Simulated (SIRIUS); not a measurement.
System: TiNi (space group Pm-3m).

Calculation (SIRIUS 7.12.0): all-electron LAPW DFT, collinear spins; energies at scaled volumes of the given cell, shape and fractions fixed, counted from the fit's minimum, third-order Birch-Murnaghan fit. All runs: collinear spin.

- k mesh: 9×9×9
- occupations: Fermi–Dirac
- smearing width: 0.05 eV
- potentials: all electron FP LAPW

Predict the energy against volume, with one curve for each functional. The cases: RPBE; WC.

The fitted equilibrium volumes, smallest first, are WC 13.120, RPBE 13.997 Å³/atom. The fitted bulk moduli, smallest first, are RPBE 147.9, WC 175.6 GPa.

RPBE:
```json
{"volume (Å³/atom)": "12.54", "energy (meV/atom)": "84.84"}
{"volume (Å³/atom)": "12.81", "energy (meV/atom)": "54.64"}
{"volume (Å³/atom)": "13.07", "energy (meV/atom)": "31.69"}
{"volume (Å³/atom)": "13.34", "energy (meV/atom)": "15.46"}
{"volume (Å³/atom)": "13.61", "energy (meV/atom)": "5.31"}
{"volume (Å³/atom)": "13.87", "energy (meV/atom)": "0.52"}
{"volume (Å³/atom)": "14.14", "energy (meV/atom)": "0.65"}
```

WC:
```json
{"volume (Å³/atom)": "12.54", "energy (meV/atom)": "15.26"}
{"volume (Å³/atom)": "12.81", "energy (meV/atom)": "4.35"}
{"volume (Å³/atom)": "13.07", "energy (meV/atom)": "0.07"}
{"volume (Å³/atom)": "13.34", "energy (meV/atom)": "1.92"}
{"volume (Å³/atom)": "13.61", "energy (meV/atom)": "9.28"}
{"volume (Å³/atom)": "13.87", "energy (meV/atom)": "21.47"}
{"volume (Å³/atom)": "14.14", "energy (meV/atom)": "38.06"}
```

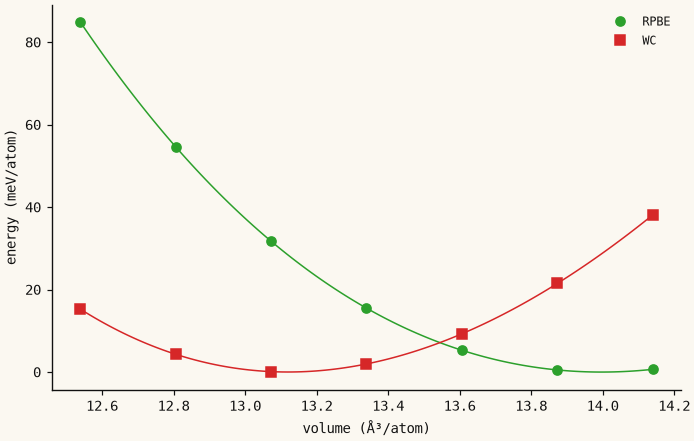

Wall times with 2 atoms in the input: WC equation of state, 11 min; RPBE equation of state, 12 min. They ran on one thread of Arm Neoverse V2. The times give a sense of scale, and aren't a controlled comparison. The hosts were shared with other jobs.
